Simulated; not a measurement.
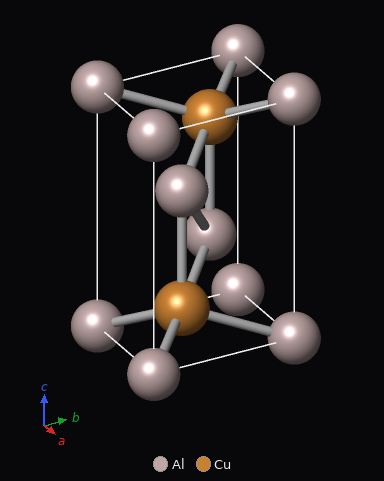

The image is a ball-and-stick drawing of a crystal, viewed from a general direction. The conventional unit cell is drawn as a box.

It has the composition Al3Cu2. The atoms follow space group P-3m1 (No. 164); the Bravais lattice is primitive hexagonal. In the cell are 3 Al, 2 Cu, which makes 1 formula unit. Counting contacts within bonding distance, the coordination numbers are Al 6 to 8 (mean 7.3) and Cu 8. Some metal-metal contacts may not be counted.

The structure comes from a structure listed in the Materials Project. It was relaxed with DFT r2SCAN+D3(BJ), scalar-relativistic, plane waves, PAW.

Cost: the r2SCAN+D3(BJ) cell relaxation behind this (5 atoms in its input) took 1.8 min on one thread of virtual AMD Turin (Zen 5), with a peak memory of 0.76 GiB. The host was shared, and the program was a development build.
